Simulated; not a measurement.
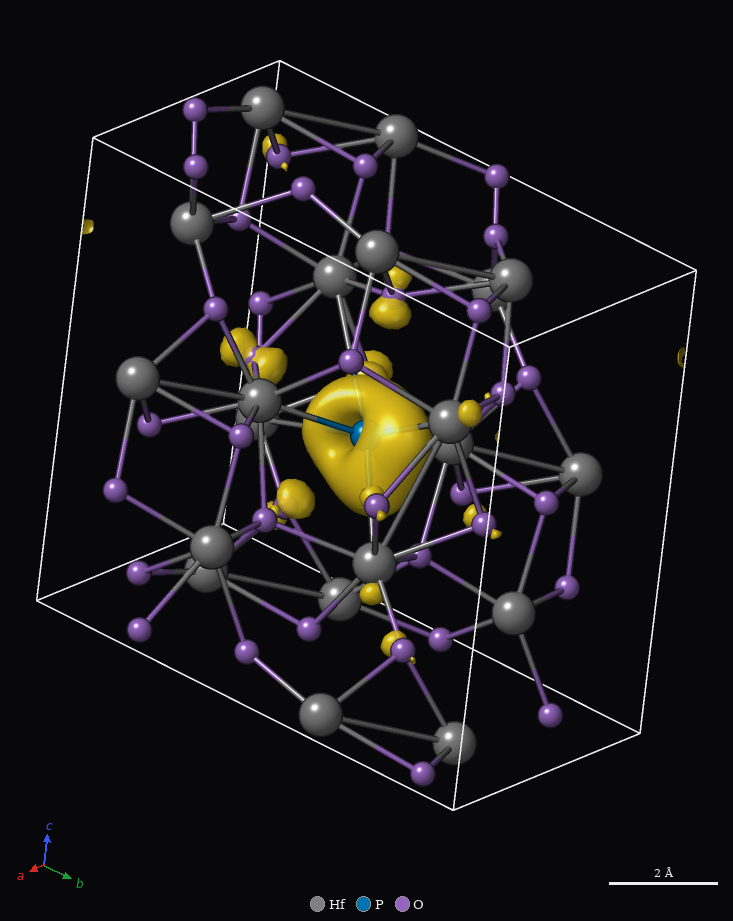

The picture shows: P on an oxygen site in HfO2 (48-site supercell, relaxed). Density of the Kohn–Sham states between −0.69 and −0.29 eV from the Fermi level (set midway between the highest filled and lowest empty level), scaled to one electron: yellow surface at 0.03 1/Å³, in the supercell (defect at the centre) seen slightly off an axis.

Host space group P2_12_12; k mesh 2×2×2, Gaussian smearing of 0.05 eV; spin-polarised. The P atom has relaxed 0.4 Å away from where it was put; distances are from its end position. The host cell comes from a database of computed structures, not from a measurement. Periodic copies of the defect are only 8.7 Å apart, so its states may overlap. The defect started at one place with small seeded moments; other sites and spin states weren't tried.

Theory: DFT PBE, scalar-relativistic, plane waves, PAW.

Core electrons are frozen (PAW), so the fields are smoothed inside the atomic spheres.

Question: Describe this state.

Answer: The summed density of these states is localised: about 80 % of it stands above the even share that like atoms far from the site hold, and about 80 % lies on the 13 atoms within 2.8 Å of the site, out of 48. The largest shares are on the P atom at the site (45 %) and two O atoms 2.7 Å from the site (10 % together).
Shares are sums over atomic cells sized by the Bader volumes.
Projected on a minimal set of atomic orbitals, a measure other than the cells, its character is P 3p (45 %), O 2p (35 %) and Hf 5d (20 %).
The window holds 3 spin-orbitals, filled.
The perfect supercell's gap on this k mesh is 3.9 eV (semilocal functionals narrow gaps, and a coarse mesh can miss the band edges).

Time and hardware: 4 timed runs behind this (inputs of 48 atoms) took 45 s to 17 min of wall time each, on 4 threads of Arm Neoverse N1. Launch command: `dft run input.yaml --threads 4 --pin off --max-ram 10240MiB --backend cpu --events-out ev --progress --plain --runs-dir out`. The machines were shared, so the times are rough. The program was a development build.
